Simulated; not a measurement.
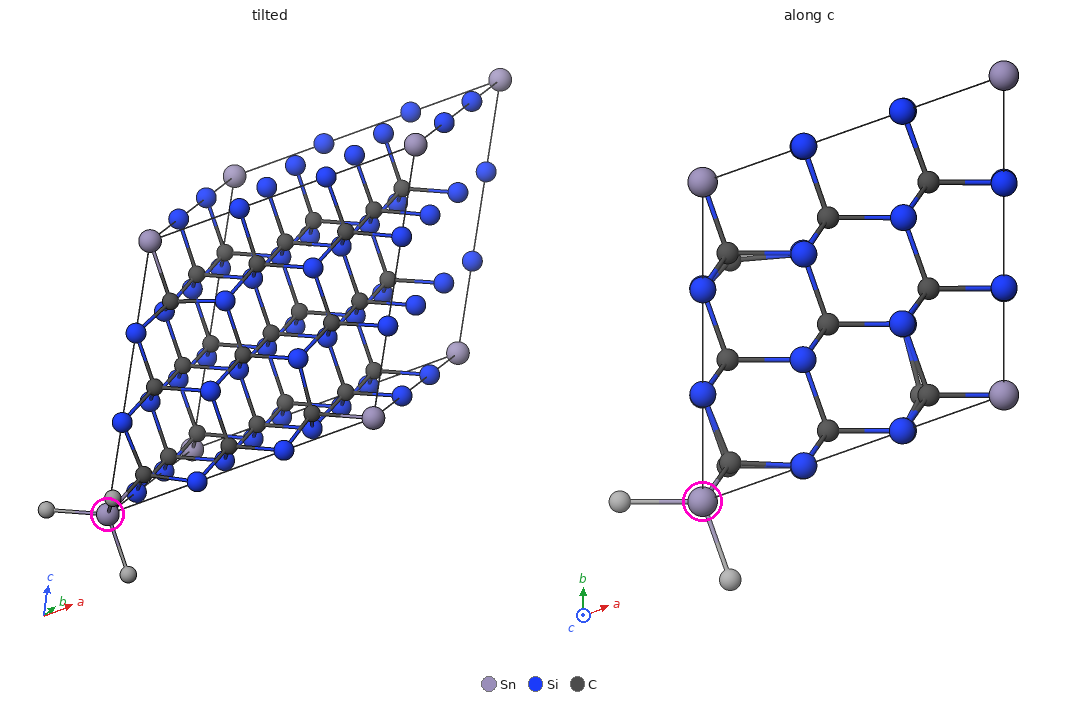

Crystal structure, ball-and-stick style, seen slightly off an axis and along the c axis. The lines enclose the simulation cell; boundary atoms appear with their images. The neighbours of the ringed atom that lie outside the box are added in fainter colours.

The box has a = 9.245 Å, b = 9.245 Å, c = 9.245 Å, α = 60.00°, β = 60.00°, γ = 60.00°.

Bonds shown: C–Si up to 2.17 Å, C–Sn up to 2.79 Å (cut-off distances).

The composition is Si$_{26}$SnC$_{27}$.

Which Bravais lattice does it have?

Face-centred cubic.

Identify the circled atom and its coordination.

It is the only tin atom in the cell, bonded to four C in a tetrahedral arrangement at about 2.1 Å.

What is Si bonded to?

Four C in a tetrahedral arrangement at about 1.9 Å.

In how many dimensions do the bonds extend?

The bonds build a three-dimensional framework.

Origin of the cell: a structure as deposited in the Crystallography Open Database, repeated into a supercell with a point defect put in. The atoms were relaxed in a fixed cell with the program, DFT, PBE, plane-wave PAW, scalar-relativistic.

At this level of theory the cell isn't at rest (compressed, at 7 GPa), so its distances can differ from those at equilibrium, the more so the softer the solid.

The run behind this (54 atoms in its input) needed 78 s of wall time on one thread of Intel Xeon 6975P-C (Granite Rapids). Launch command: `dft run input.yaml --threads 1 --pin off --max-ram 3072MiB --backend cpu --events-out ev --progress --plain --runs-dir out`. The host was shared with other jobs. The program was a development build.
